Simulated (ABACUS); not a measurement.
## Run report: Os, geometry relaxation (part 3 of 3)

The same run, continued: Os (P6₃/mmc, 2 atoms in the cell); Kohn-Sham DFT of a periodic cell, PBEsol, GBRV ultrasoft 1.5 PBEsol, no spin polarisation (ABACUS 3.10.1); cutoff 544.23 eV, 9×9×5 k-mesh, fermi-dirac of 0.05 eV. The structure derives from an entry of the Crystallography Open Database.

Geometry of the input (Å; fractional positions):
```
2.7341  0.0000  0.0000
-1.3671  2.3678  0.0000
0.0000  0.0000  4.3197
Os 0.6667  0.3333  0.7500
Os 0.3333  0.6667  0.2500
```

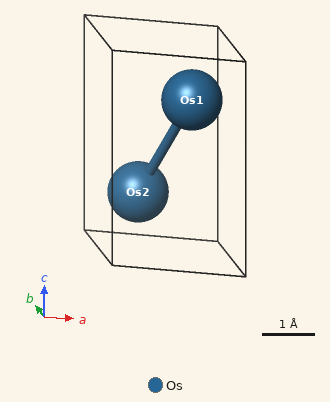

The geometry at step 3 of the log (ball-and-stick view of the cell of the calculation, seen slightly off an axis; atoms are numbered from 1 in the order of the input).

**The program's output, continued**
```
----------------------------------------------------------
 E_KohnSham     -397.1437390855      -5403.4177765881
 E_KS(sigma->0) -397.1433827228      -5403.4129280254
 E_Harris       -397.1437776478      -5403.4183012546
 E_band         -8.5399794401        -116.1923811887
 E_one_elec     -40.8003241179       -555.1168882502
 E_Hartree      43.8733547634        596.9276151573
 E_xc           -74.5975331711       -1014.9515078704
 E_Ewald        -325.6185238346      -4430.2672984995
 E_entropy(-TS) -0.0007127253        -0.0096971255
 E_descf        0.0000000000         0.0000000000
 E_exx          0.0000000000         0.0000000000
 E_Fermi        1.9611681072         26.6830609939
----------------------------------------------------------

 charge density convergence is achieved
 final etot is -5403.41777658812 eV
 EFERMI = 26.68306099394 eV

 STATE ENERGY(eV) AND OCCUPATIONS    NSPIN == 1
[... levels at 9 further k points ...]

------------------------------------------------------------------------------------------
 TOTAL-FORCE (eV/Angstrom)
------------------------------------------------------------------------------------------
                       Os1         0.0000000000         0.0000000000         0.0000000000
                       Os2         0.0000000000         0.0000000000         0.0000000000
------------------------------------------------------------------------------------------

----------------------------------------------------------------
 TOTAL-STRESS (KBAR)
----------------------------------------------------------------
        -1.5009612430        -0.0000000000        -0.0000000000
        -0.0000000000        -1.5009612430         0.0000000000
         0.0000000000        -0.0000000000         4.1100443649
----------------------------------------------------------------
 TOTAL-PRESSURE: 0.369374 KBAR

 Largest gradient in force is 0.000000 eV/A.
 Threshold is 0.005000 eV/A.

 Largest gradient in stress is 4.110044 kbar.
 Threshold is 0.200000 kbar.

 Relaxation is not converged yet!
DIRECT COORDINATES
    atom                   x                   y                   z     mag                  vx                  vy                  vz
taud_Os1            0.6666666667        0.3333333333        0.7500000000  0.0000        0.0000000000        0.0000000000        0.0000000000
taud_Os2            0.3333333333        0.6666666667        0.2500000000  0.0000        0.0000000000        0.0000000000        0.0000000000

                          Volume (Bohr^3) = 187.240037
                             Volume (A^3) = 27.746078

 Lattice vectors: (Cartesian coordinate: in unit of a_0)
            +2.724581           +0.000000           -0.000000
            -1.362291           +2.359557           -0.000000
            +0.000000           -0.000000           +4.315905
 Reciprocal vectors: (Cartesian coordinate: in unit of 2 pi/a_0)
            +0.367029           +0.211904           +0.000000
            -0.000000           +0.423808           +0.000000
            +0.000000           +0.000000           +0.231701

 -------------------------------------------
 STEP OF RELAXATION : 5
 -------------------------------------------

[... set-up of the moved cell ...]

 PW ALGORITHM --------------- ION=   5  ELEC=   1--------------------------------
 Notice: Threshold on eigenvalues was too large.
 hsover_error=0.320000 > DRHO=0.000000
 Origin diag ethr = 0.010000
 New diag ethr = 0.000000

 Density error is 0.000000298951
                          Error Threshold = 0.000000000958
----------------------------------------------------------
     Energy           Rydberg                 eV
----------------------------------------------------------
 E_KohnSham     -397.1437362360      -5403.4177378185
 E_Harris       -397.1447622623      -5403.4316976225
 E_Fermi        1.9611620894         26.6829791180
----------------------------------------------------------

 PW ALGORITHM --------------- ION=   5  ELEC=   2--------------------------------

 Density error is 0.000000012680
                          Error Threshold = 0.000000000934
----------------------------------------------------------
     Energy           Rydberg                 eV
----------------------------------------------------------
 E_KohnSham     -397.1437362632      -5403.4177381885
 E_Harris       -397.1434464388      -5403.4137949253
 E_Fermi        1.9611484192         26.6827931247
----------------------------------------------------------

 PW ALGORITHM --------------- ION=   5  ELEC=   3--------------------------------

 Density error is 0.000000000404
                          Error Threshold = 0.000000000040
----------------------------------------------------------
     Energy           Rydberg                 eV
----------------------------------------------------------
 E_KohnSham     -397.1437362641      -5403.4177382003
 E_KS(sigma->0) -397.1433820618      -5403.4129190319
 E_Harris       -397.1437977730      -5403.4185750725
 E_band         -8.5425302081        -116.2270861680
 E_one_elec     -40.7980067056       -555.0853582387
 E_Hartree      43.8706655134        596.8910260349
 E_xc           -74.5971813380       -1014.9467209363
 E_Ewald        -325.6185053294      -4430.2670467234
 E_entropy(-TS) -0.0007084044        -0.0096383368
 E_descf        0.0000000000         0.0000000000
 E_exx          0.0000000000         0.0000000000
 E_Fermi        1.9611532528         26.6828588890
----------------------------------------------------------

 charge density convergence is achieved
 final etot is -5403.41773820032 eV
 EFERMI = 26.68285888897 eV

 STATE ENERGY(eV) AND OCCUPATIONS    NSPIN == 1
[... levels at 9 further k points ...]

------------------------------------------------------------------------------------------
 TOTAL-FORCE (eV/Angstrom)
------------------------------------------------------------------------------------------
                       Os1         0.0000000000         0.0000000000         0.0000000000
                       Os2         0.0000000000         0.0000000000         0.0000000000
------------------------------------------------------------------------------------------

----------------------------------------------------------------
 TOTAL-STRESS (KBAR)
----------------------------------------------------------------
         2.6329084441        -0.0000000000        -0.0000000000
         0.0000000000         2.6329084441        -0.0000000000
        -0.0000000000         0.0000000000        -6.1623805167
----------------------------------------------------------------
 TOTAL-PRESSURE: -0.298855 KBAR

 Largest gradient in force is 0.000000 eV/A.
 Threshold is 0.005000 eV/A.

 Largest gradient in stress is 6.162381 kbar.
 Threshold is 0.200000 kbar.

 Relaxation is not converged yet!
DIRECT COORDINATES
    atom                   x                   y                   z     mag                  vx                  vy                  vz
taud_Os1            0.6666666667        0.3333333333        0.7500000000  0.0000        0.0000000000        0.0000000000        0.0000000000
taud_Os2            0.3333333333        0.6666666667        0.2500000000  0.0000        0.0000000000        0.0000000000        0.0000000000

                          Volume (Bohr^3) = 187.233889
                             Volume (A^3) = 27.745167

 Lattice vectors: (Cartesian coordinate: in unit of a_0)
            +2.725691           +0.000000           -0.000000
            -1.362845           +2.360517           -0.000000
            +0.000000           -0.000000           +4.312252
 Reciprocal vectors: (Cartesian coordinate: in unit of 2 pi/a_0)
            +0.366880           +0.211818           +0.000000
            -0.000000           +0.423636           +0.000000
            +0.000000           +0.000000           +0.231897

 -------------------------------------------
 STEP OF RELAXATION : 6
 -------------------------------------------

[... set-up of the moved cell ...]

 PW ALGORITHM --------------- ION=   6  ELEC=   1--------------------------------
 Notice: Threshold on eigenvalues was too large.
 hsover_error=0.320000 > DRHO=0.000001
 Origin diag ethr = 0.010000
 New diag ethr = 0.000000

 Density error is 0.000000756098
                          Error Threshold = 0.000000001780
----------------------------------------------------------
     Energy           Rydberg                 eV
----------------------------------------------------------
 E_KohnSham     -397.1437409377      -5403.4178017883
 E_Harris       -397.1436206641      -5403.4161653817
 E_Fermi        1.9611642063         26.6830079196
----------------------------------------------------------

 PW ALGORITHM --------------- ION=   6  ELEC=   2--------------------------------

 Density error is 0.000000031854
                          Error Threshold = 0.000000002363
----------------------------------------------------------
     Energy           Rydberg                 eV
----------------------------------------------------------
 E_KohnSham     -397.1437409981      -5403.4178026106
 E_Harris       -397.1438248194      -5403.4189430581
 E_Fermi        1.9611612251         26.6829673580
----------------------------------------------------------

 PW ALGORITHM --------------- ION=   6  ELEC=   3--------------------------------

 Density error is 0.000000000685
                          Error Threshold = 0.000000000100
----------------------------------------------------------
     Energy           Rydberg                 eV
----------------------------------------------------------
 E_KohnSham     -397.1437410005      -5403.4178026425
 E_KS(sigma->0) -397.1433855581      -5403.4129666005
 E_Harris       -397.1436966475      -5403.4171991894
 E_band         -8.5410478065        -116.2069170592
 E_one_elec     -40.7994396186       -555.1048540204
 E_Hartree      43.8723349694        596.9137401487
 E_xc           -74.5974038831       -1014.9497488176
 E_Ewald        -325.6185215833      -4430.2672678691
 E_entropy(-TS) -0.0007108848        -0.0096720841
 E_descf        0.0000000000         0.0000000000
 E_exx          0.0000000000         0.0000000000
 E_Fermi        1.9611603580         26.6829555611
----------------------------------------------------------

 charge density convergence is achieved
 final etot is -5403.41780264253 eV
 EFERMI = 26.68295556107 eV

 STATE ENERGY(eV) AND OCCUPATIONS    NSPIN == 1
 1/9 kpoint (Cartesian) = 0.00000 0.00000 0.00000 (809 pws)
       1     -60.229751       0.004938
       2     -60.110272       0.004938
       3     -20.173881       0.004938
       4     -19.222479       0.004938
       5     -19.222479       0.004938
       6     -19.040871       0.004938
       7     -19.040871       0.004938
       8     -18.974621       0.004938
       9      15.432102       0.004938
      10      18.590678       0.004938
      11      23.392290       0.004938
      12      23.392290       0.004938
      13      23.645537       0.004938
      14      24.245841       0.004938
      15      24.245841       0.004938
      16      24.936835       0.004938
      17      24.936835       0.004938
      18      26.473789       0.004864
      19      28.221801       0.000000
      20      28.221801       0.000000

 2/9 kpoint (Cartesian) = -0.04076 0.02354 0.00000 (801 pws)
       1     -60.219556       0.029630
       2     -60.106435       0.029630
       3     -20.130802       0.029630
       4     -19.313729       0.029630
       5     -19.253114       0.029630
       6     -19.136202       0.029630
       7     -19.053941       0.029630
       8     -18.995493       0.029630
       9      15.933558       0.029630
      10      19.025082       0.029630
      11      22.667371       0.029630
      12      23.833730       0.029630
      13      23.924009       0.029630
      14      24.148793       0.029630
      15      24.301063       0.029630
      16      24.598879       0.029630
      17      24.658352       0.029630
      18      25.253609       0.029630
      19      28.455618       0.000000
      20      30.363240       0.000000

 3/9 kpoint (Cartesian) = -0.08153 0.04707 0.00000 (809 pws)
       1     -60.192737       0.029630
       2     -60.097661       0.029630
       3     -20.011827       0.029630
       4     -19.544276       0.029630
       5     -19.369354       0.029630
       6     -19.327266       0.029630
       7     -19.089833       0.029630
       8     -19.058087       0.029630
       9      17.243840       0.029630
      10      19.828843       0.029630
      11      22.040966       0.029630
      12      22.272485       0.029630
      13      23.430775       0.029630
      14      23.917367       0.029630
      15      24.642412       0.029630
      16      25.087181       0.029630
      17      25.364426       0.029630
      18      25.815391       0.029630
      19      28.862852       0.000000
      20      33.339204       0.000000

 4/9 kpoint (Cartesian) = -0.12229 0.07061 0.00000 (815 pws)
       1     -60.159357       0.029630
       2     -60.090454       0.029630
       3     -19.847615       0.029630
       4     -19.805196       0.029630
       5     -19.621393       0.029630
       6     -19.407329       0.029630
       7     -19.157819       0.029630
       8     -19.133623       0.029630
       9      18.654410       0.029630
      10      19.686027       0.029630
      11      20.815328       0.029630
      12      22.472006       0.029630
      13      23.304824       0.029630
      14      23.779302       0.029630
      15      24.182153       0.029630
      16      26.872724       0.000651
      17      27.140555       0.000003
      18      27.435180       0.000000
      19      29.149360       0.000000
      20      34.831865       0.000000

 5/9 kpoint (Cartesian) = -0.16306 0.09414 0.00000 (821 pws)
       1     -60.133628       0.029630
       2     -60.089631       0.029630
       3     -19.974257       0.029630
       4     -19.779446       0.029630
       5     -19.700217       0.029630
       6     -19.457844       0.029630
       7     -19.262900       0.029630
       8     -19.163265       0.029630
       9      19.176491       0.029630
      10      19.374187       0.029630
      11      20.049165       0.029630
      12      22.960337       0.029630
      13      23.346441       0.029630
      14      23.920198       0.029630
      15      24.505562       0.029630
      16      28.370770       0.000000
      17      28.902249       0.000000
      18      29.275318       0.000000
      19      29.822630       0.000000
      20      33.608800       0.000000

 6/9 kpoint (Cartesian) = -0.04076 0.07061 0.00000 (809 pws)
       1     -60.201032       0.029630
       2     -60.100144       0.029630
       3     -20.049655       0.029630
       4     -19.449491       0.029630
       5     -19.374981       0.029630
       6     -19.238237       0.029630
       7     -19.096251       0.029630
       8     -19.037365       0.029630
       9      16.855910       0.029630
      10      19.739806       0.029630
      11      21.968209       0.029630
      12      22.859089       0.029630
      13      23.571187       0.029630
      14      23.806270       0.029630
      15      24.761028       0.029630
      16      24.773897       0.029630
      17      25.018402       0.029630
      18      25.633122       0.029630
      19      28.674543       0.000000
      20      32.587414       0.000000

[... levels at 3 further k points ...]

------------------------------------------------------------------------------------------
 TOTAL-FORCE (eV/Angstrom)
------------------------------------------------------------------------------------------
                       Os1         0.0000000000         0.0000000000         0.0000000000
                       Os2         0.0000000000         0.0000000000         0.0000000000
------------------------------------------------------------------------------------------

----------------------------------------------------------------
 TOTAL-STRESS (KBAR)
----------------------------------------------------------------
         0.1844561091         0.0000000000         0.0000000000
         0.0000000000         0.1844561091        -0.0000000000
        -0.0000000000         0.0000000000         0.0323947554
----------------------------------------------------------------
 TOTAL-PRESSURE: 0.133769 KBAR

 Largest gradient in force is 0.000000 eV/A.
 Threshold is 0.005000 eV/A.

 Largest gradient in stress is 0.184456 kbar.
 Threshold is 0.200000 kbar.

 Relaxation is converged!

 --------------------------------------------
 !FINAL_ETOT_IS -5403.4178026425324788 eV
 --------------------------------------------
```

**Trajectory as extended XYZ (Å, eV, eV/Å), 6 frames, from step=0 to step=5**
```
2
Lattice="2.7341 0.0000 0.0000 -1.3671 2.3678 0.0000 0.0000 0.0000 4.3197" Properties=species:S:1:pos:R:3:forces:R:3 step=0 energy=-5403.41546 pressure_GPa=-3.32
Os    1.3671    0.7893    3.2398    0.0000   0.0000   0.0000
Os    0.0000    1.5785    1.0799    0.0000   0.0000   0.0000
2
Lattice="2.6918 0.0000 -0.0000 -1.3459 2.3311 -0.0000 0.0000 0.0000 4.2659" Properties=species:S:1:pos:R:3:forces:R:3 step=1 energy=-5403.36790 pressure_GPa=16.91
Os    1.3459    0.7770    3.1994    0.0000   0.0000   0.0000
Os    0.0000    1.5541    1.0665    0.0000   0.0000   0.0000
2
Lattice="2.7266 0.0000 -0.0000 -1.3633 2.3613 -0.0000 0.0000 0.0000 4.3101" Properties=species:S:1:pos:R:3:forces:R:3 step=2 energy=-5403.41778 pressure_GPa=-0.05
Os    1.3633    0.7871    3.2326    0.0000   0.0000   0.0000
Os    0.0000    1.5742    1.0775    0.0000   0.0000   0.0000
2
Lattice="2.7264 0.0000 -0.0000 -1.3632 2.3611 -0.0000 0.0000 0.0000 4.3099" Properties=species:S:1:pos:R:3:forces:R:3 step=3 energy=-5403.41778 pressure_GPa=0.04
Os    1.3632    0.7870    3.2324    0.0000   0.0000   0.0000
Os    0.0000    1.5741    1.0775    0.0000   0.0000   0.0000
2
Lattice="2.7246 0.0000 -0.0000 -1.3623 2.3596 -0.0000 0.0000 -0.0000 4.3159" Properties=species:S:1:pos:R:3:forces:R:3 step=4 energy=-5403.41774 pressure_GPa=-0.03
Os    1.3623    0.7865    3.2369    0.0000   0.0000   0.0000
Os    0.0000    1.5730    1.0790    0.0000   0.0000   0.0000
2
Lattice="2.7257 0.0000 -0.0000 -1.3628 2.3605 -0.0000 0.0000 -0.0000 4.3123" Properties=species:S:1:pos:R:3:forces:R:3 step=5 energy=-5403.41780 pressure_GPa=0.01
Os    1.3628    0.7868    3.2342    0.0000   0.0000   0.0000
Os    0.0000    1.5737    1.0781    0.0000   0.0000   0.0000
```

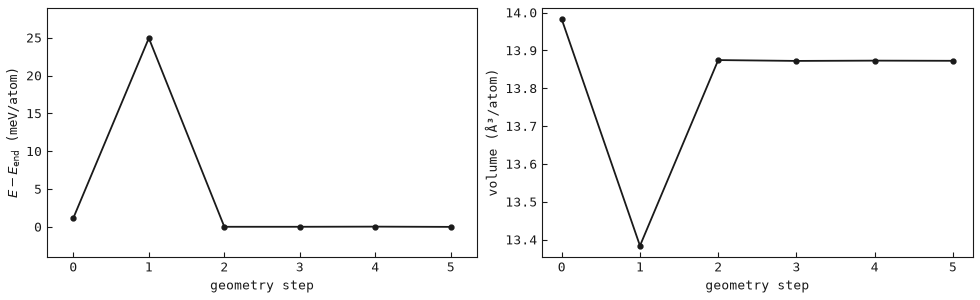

Progress of the relaxation, step by step (steps are counted from 0). Over 5 geometry steps the energy falls by 1.2 meV per atom. All forces vanish by symmetry, so only the cell relaxes. Pressure: −3.32 GPa at the start and 0.01 GPa at the end. The atoms keep their places relative to the cell (all moves are under 0.005 Å). The volume changes by −0.8 %, with a = b 2.734 → 2.726 Å (−0.3 %), c 4.320 → 4.312 Å (−0.2 %). Distances before and after: Os1–Os1 2.734 → 2.726 Å, Os1–Os2 2.675 → 2.669 Å. The space group stays P6_3/mmc (No. 194). (Atoms are counted from 1 in the order of the input.)

**Summary**

| quantity | value |
| --- | --- |
| outcome | converged |
| space group (tolerance 0.01 Å) | P6₃/mmc (194) |
| electrons treated | 32 |
| free energy | −5403.4178 eV |
| Fermi energy | 26.683 eV |
| gap on the k-point mesh | none (metallic) |
| pressure | 0.01 GPa |
| final volume | 27.75 Å³ |
| largest force (length of the vector) at the end | under 0.001 eV/Å |
| final cell | a = 2.726 Å, b = 2.726 Å, c = 4.312 Å, α = 90.00°, β = 90.00°, γ = 120.00° |

**Remarks**

Spin–orbit coupling is left out, which matters for Os.

Hardware: 4 MPI ranks of Intel Xeon Platinum 8488C (Sapphire Rapids). The host was shared with other jobs.
